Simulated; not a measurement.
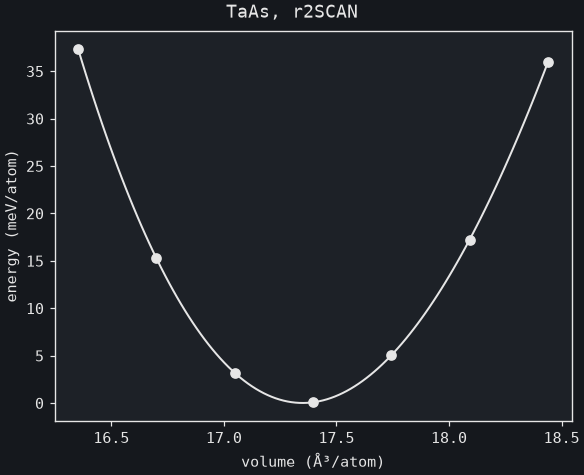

The figure shows the energy against volume for TaAs, space group I4_1md (No. 109).

The given structure:
```
CELL_PARAMETERS angstrom
-1.72181 1.72181 5.86794
1.72181 -1.72181 5.86794
1.72181 1.72181 -5.86794
ATOMIC_POSITIONS crystal
Ta 0.49997 0.49997 0.00000
Ta 0.24997 0.74997 0.50000
As 0.08263 0.08263 0.00000
As 0.83263 0.33263 0.50000
```

Computed with an electronic-structure code: all-electron LAPW DFT, no spin polarisation; energies at scaled volumes of the given cell, shape and fractions fixed, counted from the fit's minimum, third-order Birch-Murnaghan fit. Level: r2SCAN.

```json
{"setting": "k mesh", "value": "11×11×11"}
{"setting": "occupations", "value": "Fermi–Dirac"}
{"setting": "smearing width", "value": "0.05 eV"}
{"setting": "potentials", "value": "all electron LAPW, scalar relativistic"}
{"setting": "program settings", "value": "basis error eV/atom 0.002"}
```

From this curve and the settings, what does the calculation give for the pressure at the same points?

The pressure falls from 12.65 GPa at volume 16.35 Å³/atom to −10.03 GPa at 18.44 Å³/atom, and changes sign near 17.35 Å³/atom.

| volume (Å³/atom) | pressure (GPa) |
| --- | --- |
| 16.35 | 12.65 |
| 16.70 | 7.80 |
| 17.05 | 3.43 |
| 17.40 | −0.49 |
| 17.74 | −4.01 |
| 18.09 | −7.18 |
| 18.44 | −10.03 |

Note: the atomic fractions, and in a volume scan the shape, are frozen while scaling, which makes layered, chain and framework solids too stiff.

Cost: a run of the r2SCAN equation of state behind this (4 atoms in its input) took 18 min (wall time) on 2 threads of AMD EPYC 7R13 (Zen 3). The host was shared, so the time is rough. The program was a development build.
